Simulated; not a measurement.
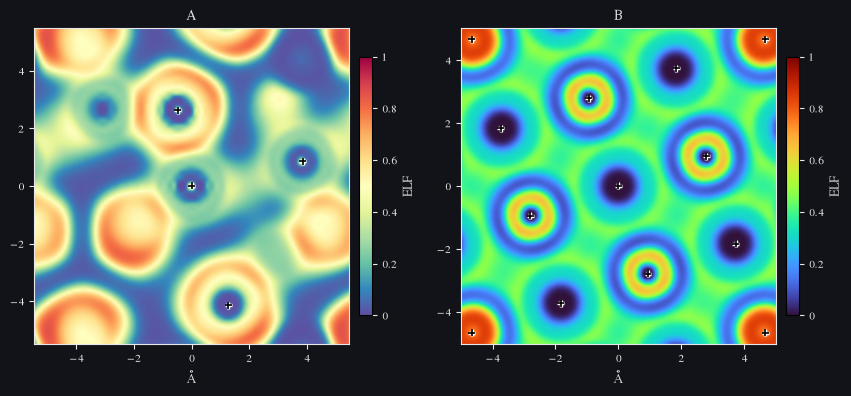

The ELF of 2 systems, each on a plane through atoms (crosses mark nuclei in the plane).

Computed with an electronic-structure code, DFT PBEsol, scalar-relativistic, plane waves, PAW.

System 1: NaGa3Te5, the (100) plane of the calculation cell. Space group R32; a cell that goes back to a database of computed crystals (as listed there, or changed since), not necessarily the ambient phase.

```yaml
crystal:
  lattice:
    - [7.27329, 4.19924, 5.89598]
    - [-7.27329, 4.19924, 5.89598]
    - [0.00000, -8.39848, 5.89598]
  atoms:
    - { symbol: Na, position: [0.00000, 0.74338, 0.25662] }
    - { symbol: Na, position: [0.25662, 0.00000, 0.74338] }
    - { symbol: Na, position: [0.74338, 0.25662, 0.00000] }
    - { symbol: Na, position: [0.50000, 0.50000, 0.50000] }
    - { symbol: Ga, position: [0.87741, 0.57483, 0.83811] }
    - { symbol: Ga, position: [0.83811, 0.87741, 0.57483] }
    - { symbol: Ga, position: [0.57483, 0.83811, 0.87741] }
    - { symbol: Ga, position: [0.42517, 0.12259, 0.16189] }
    - { symbol: Ga, position: [0.16189, 0.42517, 0.12259] }
    - { symbol: Ga, position: [0.12259, 0.16189, 0.42517] }
    - { symbol: Ga, position: [0.16733, 0.34216, 0.74660] }
    - { symbol: Ga, position: [0.74660, 0.16733, 0.34216] }
    - { symbol: Ga, position: [0.34216, 0.74660, 0.16733] }
    - { symbol: Ga, position: [0.65784, 0.83267, 0.25340] }
    - { symbol: Ga, position: [0.25340, 0.65784, 0.83267] }
    - { symbol: Ga, position: [0.83267, 0.25340, 0.65784] }
    - { symbol: Te, position: [0.82923, 0.00000, 0.17077] }
    - { symbol: Te, position: [0.00000, 0.17077, 0.82923] }
    - { symbol: Te, position: [0.16826, 0.16826, 0.16826] }
    - { symbol: Te, position: [0.83174, 0.83174, 0.83174] }
    - { symbol: Te, position: [0.17077, 0.82923, 0.00000] }
    - { symbol: Te, position: [0.50000, 0.07931, 0.92069] }
    - { symbol: Te, position: [0.92069, 0.50000, 0.07931] }
    - { symbol: Te, position: [0.07931, 0.92069, 0.50000] }
    - { symbol: Te, position: [0.68156, 0.43375, 0.75105] }
    - { symbol: Te, position: [0.75105, 0.68156, 0.43375] }
    - { symbol: Te, position: [0.43375, 0.75105, 0.68156] }
    - { symbol: Te, position: [0.56625, 0.31844, 0.24895] }
    - { symbol: Te, position: [0.24895, 0.56625, 0.31844] }
    - { symbol: Te, position: [0.31844, 0.24895, 0.56625] }
    - { symbol: Te, position: [0.06981, 0.57073, 0.66821] }
    - { symbol: Te, position: [0.66821, 0.06981, 0.57073] }
    - { symbol: Te, position: [0.57073, 0.66821, 0.06981] }
    - { symbol: Te, position: [0.42927, 0.93019, 0.33179] }
    - { symbol: Te, position: [0.33179, 0.42927, 0.93019] }
    - { symbol: Te, position: [0.93019, 0.33179, 0.42927] }
```

System 2: HfTi4Ni5Sn5, the (001) plane of the conventional cell. Space group I-4; a generated structure, not necessarily the stable one; computed without spin polarisation.

```
Hf Ti Ni Sn
1.0
     2.95304    0.00000   -8.85911
    -8.85911    0.00000   -2.95304
     0.00000    5.91158    0.00000
Hf Ti Ni Sn
2 8 10 10
Cartesian
  0.0000 0.0000 0.0000
  -2.9530 2.9558 -5.9061
  -5.9079 2.9487 -2.9627
  -0.0018 5.9045 -5.9157
  -2.9434 0.0071 -2.9548
  -5.8964 2.9629 -8.8609
  -2.9627 0.0071 -8.8573
  -0.0097 2.9629 -2.9512
  0.0018 2.9487 -8.8495
  -5.9043 5.9045 -5.8964
  -4.4099 1.4937 -10.3169
  -1.4569 4.4495 -4.4108
  1.4765 1.4779 -4.4296
  -4.4296 4.4337 -1.4765
  -1.4962 1.4937 -1.4953
  -4.4492 4.4495 -7.4013
  -1.4578 1.4621 -7.4022
  -7.3638 4.4178 -4.4492
  -4.4483 1.4621 -4.4099
  1.4578 4.4178 -7.3630
  0.0109 0.0118 -2.9789
  -2.9421 2.9676 -8.8850
  -5.9320 2.9440 -5.9170
  -0.0259 5.8998 -8.8700
  -2.9530 0.0000 -5.9061
  0.0000 2.9558 0.0000
  0.0259 2.9440 -5.8952
  -5.8802 5.8998 -2.9421
  -5.9170 0.0118 -8.8332
  -2.9639 2.9676 -2.9271
```

**Which map belongs to which system?**

Panel A is system 1, NaGa3Te5: the plane holds Ga and Te. Panel B is system 2, HfTi4Ni5Sn5: the plane holds Hf, Ti and Sn.

Wall times: PBEsol single point (36 atoms), 6.8 min on 8 threads of Intel Xeon 6975P-C (Granite Rapids); PBEsol cell relaxation (15 atoms), 16 min on 4 threads of Arm Neoverse V1. Launch command of the longer: `dft run input.yaml --threads 4 --pin off --max-ram 10240MiB --backend cpu --events-out ev --progress --plain --runs-dir out`. The times give a sense of scale, and aren't a controlled comparison. The hosts were shared, so the times are rough. The program was a development build.
